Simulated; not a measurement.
System: Ga17SbP18 (cell with a defect).

```
CELL_PARAMETERS angstrom
5.82165 3.36113 -6.39383
0.00000 -6.72226 -6.39383
-5.82165 3.36113 -6.39383
ATOMIC_POSITIONS crystal
Sb 0.05886 0.39177 0.05895
Ga 0.05597 0.05148 0.39200
Ga 0.39151 0.38919 0.71873
Ga 0.71829 0.38921 0.39194
Ga 0.39145 0.05138 0.05658
Ga 0.05597 0.72469 0.71880
Ga 0.38803 0.72124 0.38864
Ga 0.72263 0.05588 0.72326
Ga 0.71825 0.72461 0.05656
Ga 0.77399 0.10725 0.11260
Ga 0.77741 0.77774 0.44514
Ga 0.11190 0.10735 0.77474
Ga 0.44447 0.11065 0.44517
Ga 0.11187 0.78463 0.11253
Ga 0.77403 0.44519 0.77467
Ga 0.11190 0.44519 0.45190
Ga 0.44451 0.77778 0.77802
Ga 0.45150 0.44510 0.11251
P 0.91910 0.25245 0.91990
P 0.92962 0.93234 0.26601
P 0.26531 0.26290 0.59972
P 0.59911 0.26284 0.26604
P 0.26535 0.93236 0.93025
P 0.92964 0.59860 0.59971
P 0.26260 0.59580 0.26312
P 0.59751 0.93076 0.59813
P 0.59912 0.59864 0.93023
P 0.97899 0.31222 0.35108
P 0.98669 0.98464 0.65195
P 0.35123 0.31201 0.97939
P 0.65144 0.31993 0.65185
P 0.31964 0.98601 0.32025
P 0.97891 0.68400 0.97952
P 0.31965 0.65287 0.65340
P 0.65136 0.98451 0.98731
P 0.65280 0.65287 0.32023
```

Computed with DFT PBE, scalar-relativistic, plane waves, PAW.

Q: Predict the valence pseudo-density and electron localisation function between the atoms.

A: Ga–P (2.36 Å): ρ at the midpoint is about 0.55 e/Å³; the ELF peaks at about 0.90 in the valence shell of P, 0.9 Å from its nucleus, and is about 0.75 at the midpoint.
Sb–P (2.64 Å): the density is about 0.44 e/Å³ at the midpoint; the ELF peaks at about 0.85 in the valence shell of P, 0.8 Å from its nucleus, and is about 0.65 at the midpoint.
Ga–P (2.41 Å): the density is about 0.51 e/Å³ at the midpoint; the ELF peaks at about 0.90 in the valence shell of P, 0.9 Å from its nucleus, and is about 0.80 at the midpoint.

Q: Metal or insulator at this level of theory?

A: It is gapped, with a Kohn–Sham gap of 0.59 eV on the k-point mesh (the band edges may lie off the mesh, which would make the gap smaller).

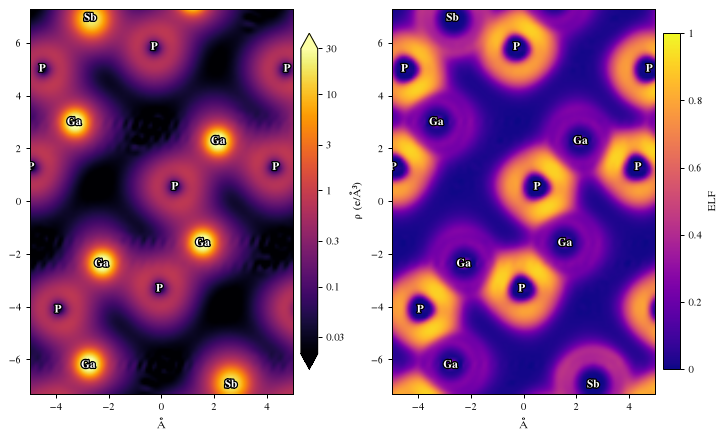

Computed valence pseudo-density and electron localisation function on the (011̄) plane of the calculation cell, in this order. 

The density is the valence pseudo-density of a PAW calculation; it isn't the true density close to the nuclei.

Time and hardware: the PBE relaxation behind this (36 atoms in its input) took 2.5 min of wall time on 4 threads of Arm Neoverse V2, with a peak memory of 2.8 GiB. The command was `dft run input.yaml --threads 4 --pin off --max-ram 10240MiB --backend cpu --events-out ev --progress --plain --runs-dir out`. The host was shared with other jobs. The program was a development build.
